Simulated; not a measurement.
HfS: several calculations on one system

Part 1: Relaxation

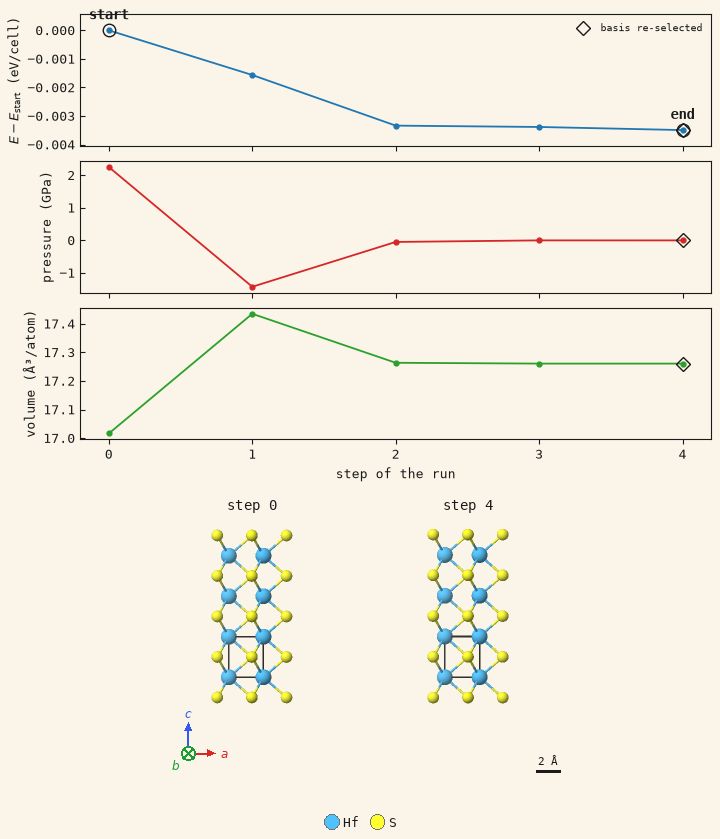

First and last geometry of a relaxation of solid HfS (set up in P-6m2), with the history of the run. Style: ball-and-stick. Shown: the cell of the calculation, repeated 1 × 1 × 3 with one cell outlined, along the b axis.

These are results of DFT PBE, scalar-relativistic, plane waves, PAW, not measurements. Set-up: plane-wave cutoff 420 eV; k-point mesh 12 × 12 × 12; occupations gaussian; smearing width 0.1 eV; no spin polarisation; cell and atoms relaxed; force threshold 0.005 eV/Å; at most 80 steps.

**What do the curves and the structures tell?**

It converged. No atom moves by more than 0.005 Å relative to the cell. The drawn cell changes as follows: a = b 3.385 → 3.399 Å (+0.4 %), c 3.429 → 3.451 Å (+0.6 %); the volume changes by +1.4 %. Some distances before and after: Hf–Hf 3.429 → 3.451 Å, Hf–Hf 3.385 → 3.399 Å, Hf–S 2.600 → 2.613 Å. The space group stays P-6m2 (No. 187). The energy falls by 3.5 meV per cell of the calculation in 3 accepted moves (4 points after the start). All forces vanish by symmetry, so only the cell relaxes. The pressure goes from 2.25 to 0.00 GPa. At 1 point the geometry stayed and the basis and grid were re-selected for the new cell (energy shift of 0.1 meV per cell of the calculation at most each time). Cost: 20 s on 1 thread of Intel(R) Xeon(R) 6975P-C (Granite Rapids), with other jobs on the host, peak memory 0.43 GiB.

```tsv
step	E − E(0), meV/atom	pressure, GPa	volume, Å³/atom	note
0	0.00	2.25	17.016	
1	-0.78	-1.43	17.435	
2	-1.67	-0.05	17.264	
3	-1.69	0.00	17.261	
4	-1.75	0.00	17.261	same geometry, new basis
```

Part 2: Relaxation

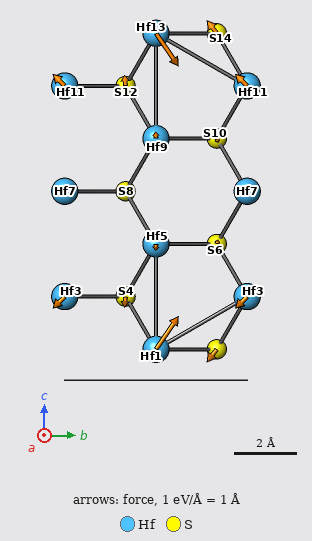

Starting geometry of a slab of composition HfS (cut from the P-6m2 phase) with the computed forces as orange arrows. Style: ball-and-stick. Shown: the 2 × 1 repeat of the cell, outlined in the plane, without the vacuum, along the a axis.

Case: (1 1 0) slab, atoms relaxed. The slab is the (1 1 0) face of HfS.

Computed with an electronic-structure code, DFT PBE, scalar-relativistic, plane waves, PAW. Settings: plane-wave cutoff 420 eV; k-point mesh 10 × 6 × 1; occupations gaussian; smearing width 0.1 eV; no spin polarisation; dipole correction; atoms relaxed in a fixed cell; force threshold 0.02 eV/Å; at most 60 steps.

**Is this structure relaxed? If not, where do the atoms go?**

It isn't relaxed: the largest force vector, on Hf atoms, is 1.30 eV/Å. The atoms end up moving mostly along the starting forces (cosine between the two patterns 0.90). Over 3 accepted moves (4 points after the start) the energy falls by 0.403 eV per cell of the calculation. Largest force component: 1.1 eV/Å at the start, 0.013 eV/Å at the end. 1 step only repeated the SCF at the same geometry. The largest moves relative to the layer's centre, 0.24 Å, are those of Hf atoms. By element the largest moves are Hf 0.24 Å, S 0.12 Å. The cell doesn't change. Some distances before and after: Hf–Hf 3.399 → 3.117 Å, Hf–Hf 3.399 → 3.182 Å, Hf–S 2.613 → 2.554 Å, Hf–Hf 3.399 → 3.454 Å. Bond angles that change, for instance: S–Hf–S 135.9° → 149.3°, S–Hf–Hf 90.0° → 99.1°, Hf–S–Hf 135.9° → 127.3°. Cost: 8.4 min on 1 thread of Intel(R) Xeon(R) 6975P-C (Granite Rapids), with other jobs on the host, peak memory 1.6 GiB.

Part 3: A change

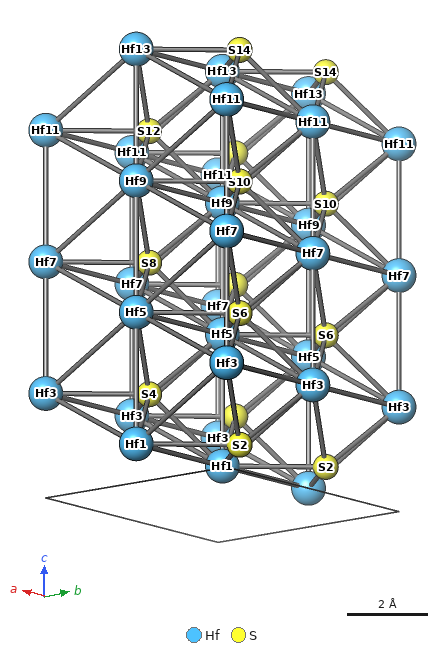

Reference structure: a (1 1 0) slab of HfS as cut from the relaxed bulk. A ball-and-stick model of the 2 × 1 repeat of the cell, outlined in the plane, without the vacuum, seen from a free direction.

All numbers below come from an electronic-structure code, DFT PBE, scalar-relativistic, plane waves, PAW. Set-up: plane-wave cutoff 420 eV; occupations gaussian; smearing width 0.1 eV; no spin polarisation. The k-mesh is chosen for each cell (10×6×20, 10×6×1).

Now this is done to it. The atoms of the slab are relaxed at the bulk's in-plane cell.

Question: What is the effect?

Answer: The surface energy (mean of the two faces) falls from 1.98 to 1.82 J/m². The top spacing, between the HfS and HfS planes, goes from 1.70 to 1.63 Å (−4.3 %), the bottom one (HfS to HfS) from 1.70 to 1.63 Å (−4.3 %). The top plane rumples by 0.32 Å. The lattice vectors keep their values. The largest moves relative to the layer's centre, 0.24 Å, are those of Hf1 and Hf13. Hf13 goes at 33° to the normal (−c side). By element the largest moves are Hf 0.24 Å, S 0.12 Å. Some distances before and after: Hf–Hf 3.399 → 3.117 to 3.454 Å, Hf–S 2.613 → 2.549 to 2.634 Å.

Drawn alike, the variant:

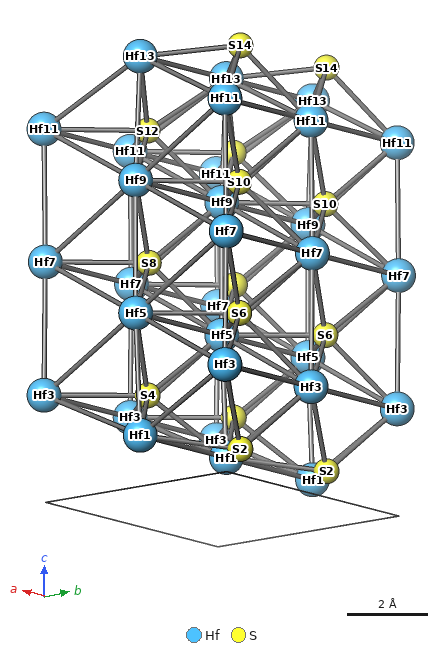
